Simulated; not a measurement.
**MoSi2: a changed input and its effect**

System: MoSi2 (I4/mmm, 6 atoms in the cell).
Method of the first run: DFT, PBE, plane waves, PAW, no spin polarisation.

The structure derives from an entry of the Crystallography Open Database. Text and figures count atoms from 1; the logs count them from 0 in places.

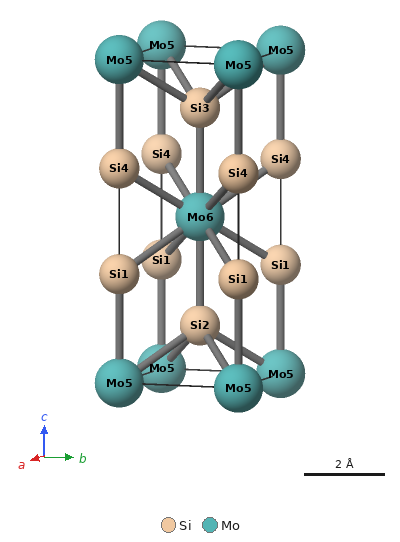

The structure as given in the input (ball-and-stick view of the cell of the calculation, seen slightly off an axis; atoms are numbered from 1 in the order of the input).

## Input file, the first run
```yaml
crystal:
  lattice:
    - [3.1926108887, 0.0, 0.0]
    - [0.0, 3.1926108887, 0.0]
    - [0.0, 0.0, 8.2273058818]
  atoms:
    - { symbol: Si, position: [0.0, 0.0, 0.3363792612] }
    - { symbol: Si, position: [0.5, 0.5, 0.1636207388] }
    - { symbol: Si, position: [0.5, 0.5, 0.8363792612] }
    - { symbol: Si, position: [0.0, 0.0, 0.6636207388] }
    - { symbol: Mo, position: [0.0, 0.0, 0.0] }
    - { symbol: Mo, position: [0.5, 0.5, 0.5] }
basis:
  ecutwfc: 420
kpoints:
  mp_grid: { grid: [12, 12, 6] }
hamiltonian:
  xc: pbe
scf:
  occupations: { method: gaussian, width: 0.1 }
  mixing: { preconditioner: local_kerker }
output:
  forces: true
  eigenvalues: true
  stress: true
```

Command:
```bash
dft run input.yaml --threads 1 --pin off --max-ram 2560MiB --backend cpu --events-out ev --progress --plain --runs-dir out
```

Hardware: 1 thread of Arm Neoverse V1, 24 GiB of memory available, shared host.

## Output, shortened to warnings, some set-up lines, iterations and results (the first run)
```
Basis set: ecut = 420 eV, 1659 PW (Γ), exchange–correlation on 48×48×120 points (8 copies of the dense FFT grid, shifted against one another)
Symmetry: 32 space group operations
k-points: 112 of 864
Initial density: superposition of atomic densities (neutral atoms: chi_scale 0, normalization atom), corrected by the library's trained network
[...]
SCF iter   1: F=—  HF=-12458.047407 eV  |F-HF|=—  |Δ(HF+E_count)|=         —  Δρ=4.34e-3  dr2=1.66e-2  ethr=1.77e-3  ⟨swp⟩=6.2  Hψ=14107  notcnv=0
SCF iter   2: F=—  HF=-12458.045641 eV  |F-HF|=—  |Δ(HF+E_count)|=   1.77e-3  Δρ=2.08e-3  dr2=2.55e-3  ethr=3.76e-5  ⟨swp⟩=2.0  Hψ=4680  notcnv=0
SCF iter   3: F=—  HF=-12458.045463 eV  |F-HF|=—  |Δ(HF+E_count)|=   1.78e-4  Δρ=6.20e-4  dr2=2.58e-4  ethr=5.79e-6  ⟨swp⟩=2.9  Hψ=5497  notcnv=0
SCF iter   4: F=—  HF=-12458.045458 eV  |F-HF|=—  |Δ(HF+E_count)|=   4.79e-6  Δρ=1.18e-4  dr2=5.90e-6  ethr=5.85e-7  ⟨swp⟩=2.0  Hψ=4147  notcnv=0
SCF iter   5: F=—  HF=-12458.045481 eV  |F-HF|=—  |Δ(HF+E_count)|=   2.30e-5  Δρ=1.60e-5  dr2=2.68e-7  ethr=1.34e-8  ⟨swp⟩=2.2  Hψ=4647  notcnv=0
SCF iter   6: F=-12458.045481 eV  HF=-12458.045481 eV  |F-HF|=9.17e-10  |Δ(HF+E_count)|=   2.74e-8  Δρ=2.46e-6  dr2=3.27e-9  ethr=2.27e-10  ⟨swp⟩=7.8  Hψ=13169  notcnv=0
SCF 1 converged in 6 iterations: F = -12458.045481 eV  dr2 = 3.27e-9
SCF converged after 6 iterations
Free energy (F): -12458.045481 eV
Harris-Foulkes:  -12458.045481 eV  (|F-HF|=9.17e-10)
Internal energy: -12458.041128 eV  (E = F + TS)
E sigma→0 (E₀):  -12458.043305 eV
Entropy (-TS):   -0.004353 eV (-0.725 meV/atom)
Fermi energy:    15.363009 eV
--- Per-component energies (eV) ---
  E_band       = -121.919701
  E_kinetic    = 1055.015196
  E_local      = -2380.548643  (includes V_loc(G=0)·N_el)
  E_nonlocal   = 384.456974
  E_hartree    = 885.091986
  E_xc         = -594.059179
  E_vxc        = -653.791971  (∫ρ·V_xc dr)
  E_paw        = -8452.948029  (= ΣΔE_a)
  E_vpaw       = -297.233391  (= ΣTr[D̂ρ^β])
  E_aug_tail   = 0.000102  (compensation charges beyond the density's cutoff)
  E_ewald      = -3355.049534
  E_smearing   = -0.004353  (= −TS)
  E_closure    = 0.000000  (closes the sum)
  Σ components = -12458.045481   (vs F -12458.045481, Δ=0.00e0)
--- Forces (eV/Å), atoms counted from 1 ---
  atom   1  Si     0.00000000     0.00000000     0.00007945
  atom   2  Si    -0.00000000     0.00000000    -0.00007945
  atom   3  Si     0.00000000     0.00000000     0.00007945
  atom   4  Si    -0.00000000     0.00000000    -0.00007945
  atom   5  Mo     0.00000000    -0.00000000    -0.00000000
  atom   6  Mo     0.00000000    -0.00000000    -0.00000000
  max |Σ_I F_I| component: 2.60e-18 eV/Å
--- Stress (GPa, compression-positive) ---
        0.002064       0.000000       0.000000
        0.000000       0.002064       0.000000
        0.000000       0.000000     -16.794623
  P = ⅓ Tr σ = -5.5968 GPa (-55.968 kbar)
```

The input of the second run differs as follows (lines with − go, lines with + come):
```diff
-    - [3.1926108887, 0.0, 0.0]
-    - [0.0, 3.1926108887, 0.0]
-    - [0.0, 0.0, 8.2273058818]
+    - [3.2168473731, 0.0, 0.0]
+    - [0.0, 3.2168473731, 0.0]
+    - [0.0, 0.0, 7.8730199825]
-    - { symbol: Si, position: [0.0, 0.0, 0.3363792612] }
-    - { symbol: Si, position: [0.5, 0.5, 0.1636207388] }
-    - { symbol: Si, position: [0.5, 0.5, 0.8363792612] }
-    - { symbol: Si, position: [0.0, 0.0, 0.6636207388] }
+    - { symbol: Si, position: [0.0, 0.0, 0.3350991381] }
+    - { symbol: Si, position: [0.5, 0.5, 0.1649008619] }
+    - { symbol: Si, position: [0.5, 0.5, 0.8350991381] }
+    - { symbol: Si, position: [0.0, 0.0, 0.6649008619] }
-  mixing: { preconditioner: local_kerker }
```

What does this change do to the results?

With the same functional and potentials, the second run lies 34.3 meV per atom lower. The pressure goes from −5.60 to 0.00 GPa. The volume per atom goes from 13.98 to 13.58 Å³. The number of SCF iterations is the same. The plane waves at Γ go from 1659 to 1579.

## Output, shortened to warnings, some set-up lines, iterations and results (the second run)
```
Basis set: ecut = 420 eV, 1579 PW (Γ), exchange–correlation on 48×48×108 points (8 copies of the dense FFT grid, shifted against one another)
Symmetry: 32 space group operations
k-points: 112 of 864
Initial density: superposition of atomic densities (neutral atoms: chi_scale 0, normalization atom), corrected by the library's trained network
[...]
SCF iter   1: F=—  HF=-12458.252272 eV  |F-HF|=—  |Δ(HF+E_count)|=         —  Δρ=4.14e-3  dr2=1.21e-2  ethr=1.77e-3  ⟨swp⟩=6.2  Hψ=14150  notcnv=0
SCF iter   2: F=—  HF=-12458.251700 eV  |F-HF|=—  |Δ(HF+E_count)|=   5.72e-4  Δρ=2.27e-3  dr2=4.35e-3  ethr=2.76e-5  ⟨swp⟩=1.8  Hψ=4412  notcnv=0
SCF iter   3: F=—  HF=-12458.251052 eV  |F-HF|=—  |Δ(HF+E_count)|=   6.48e-4  Δρ=2.70e-4  dr2=6.34e-5  ethr=9.89e-6  ⟨swp⟩=2.1  Hψ=4363  notcnv=0
SCF iter   4: F=—  HF=-12458.251125 eV  |F-HF|=—  |Δ(HF+E_count)|=   7.28e-5  Δρ=6.63e-5  dr2=5.65e-6  ethr=1.44e-7  ⟨swp⟩=2.2  Hψ=4697  notcnv=0
SCF iter   5: F=—  HF=-12458.251124 eV  |F-HF|=—  |Δ(HF+E_count)|=   8.61e-7  Δρ=1.79e-5  dr2=1.61e-7  ethr=1.28e-8  ⟨swp⟩=2.2  Hψ=4318  notcnv=0
SCF iter   6: F=-12458.251124 eV  HF=-12458.251124 eV  |F-HF|=2.15e-9  |Δ(HF+E_count)|=   1.77e-8  Δρ=3.28e-6  dr2=7.44e-9  ethr=2.27e-10  ⟨swp⟩=7.7  Hψ=13077  notcnv=0
SCF 1 converged in 6 iterations: F = -12458.251124 eV  dr2 = 7.44e-9
SCF converged after 6 iterations
Free energy (F): -12458.251124 eV
Harris-Foulkes:  -12458.251124 eV  (|F-HF|=2.15e-9)
Internal energy: -12458.248405 eV  (E = F + TS)
E sigma→0 (E₀):  -12458.249764 eV
Entropy (-TS):   -0.002719 eV (-0.453 meV/atom)
Fermi energy:    15.760610 eV
--- Per-component energies (eV) ---
  E_band       = -102.210787
  E_kinetic    = 1060.439068
  E_local      = -2316.143706  (includes V_loc(G=0)·N_el)
  E_nonlocal   = 385.045848
  E_hartree    = 861.395067
  E_xc         = -596.160573
  E_vxc        = -656.602469  (∫ρ·V_xc dr)
  E_paw        = -8453.424791  (= ΣΔE_a)
  E_vpaw       = -297.742671  (= ΣTr[D̂ρ^β])
  E_aug_tail   = 0.000080  (compensation charges beyond the density's cutoff)
  E_ewald      = -3399.399398
  E_smearing   = -0.002719  (= −TS)
  E_closure    = 0.000000  (closes the sum)
  Σ components = -12458.251124   (vs F -12458.251124, Δ=0.00e0)
--- Forces (eV/Å), atoms counted from 1 ---
  atom   1  Si     0.00000000     0.00000000     0.01157009
  atom   2  Si    -0.00000000     0.00000000    -0.01157009
  atom   3  Si     0.00000000     0.00000000     0.01157009
  atom   4  Si    -0.00000000     0.00000000    -0.01157009
  atom   5  Mo     0.00000000    -0.00000000    -0.00000000
  atom   6  Mo     0.00000000    -0.00000000    -0.00000000
  max |Σ_I F_I| component: 3.47e-18 eV/Å
--- Stress (GPa, compression-positive) ---
        0.029466      -0.000000       0.000000
       -0.000000       0.029466       0.000000
        0.000000       0.000000      -0.052288
  P = ⅓ Tr σ = 0.0022 GPa (0.022 kbar)
```

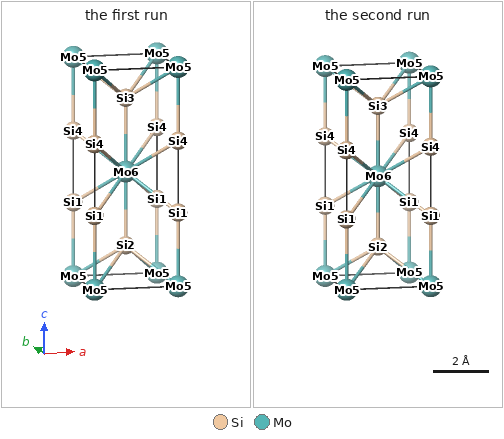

The two input geometries at one scale (ball-and-stick view of the cell of the calculation, seen slightly off an axis). The largest moves relative to the cell, 0.010 Å, are those of Si1, Si2, Si3 and Si4. Mo stays in place. (The mean shift of all atoms is removed.) The drawn cell changes as follows: a = b 3.193 → 3.217 Å (+0.8 %), c 8.227 → 7.873 Å (−4.3 %); the volume changes by −2.8 %. Among the contacts that change: Si1–Mo5 2.767 → 2.638 Å, Si1–Mo6 2.628 → 2.619 Å.

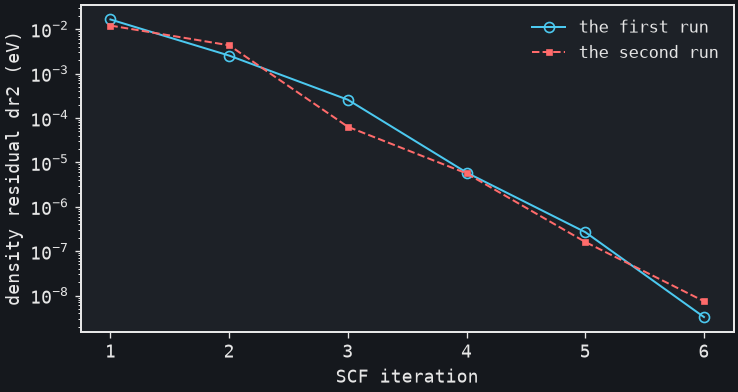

Convergence of the two runs: density residual dr2 against the SCF iteration. The first run takes 6 iterations in all, and the second run takes 6.

## The two runs side by side

| quantity | the first run | the second run |
| --- | --- | --- |
| outcome | converged | converged |
| free energy per atom (eV) | −2076.3409 | −2076.3752 |
| energy per atom, smearing taken to zero (eV) | −2076.3406 | −2076.3750 |
| gap on the mesh (eV) | 0.00 | 0.00 |
| pressure (GPa) | −5.60 | 0.00 |
| volume per atom (Å³) | 13.98 | 13.58 |
| largest force (eV/Å) | 0.000 | 0.012 |
| SCF iterations | 6 | 6 |
| irreducible k-points | 112 | 112 |
| plane waves at Γ | 1659 | 1579 |
| wall time (shared host) | 15 s | 14 s |
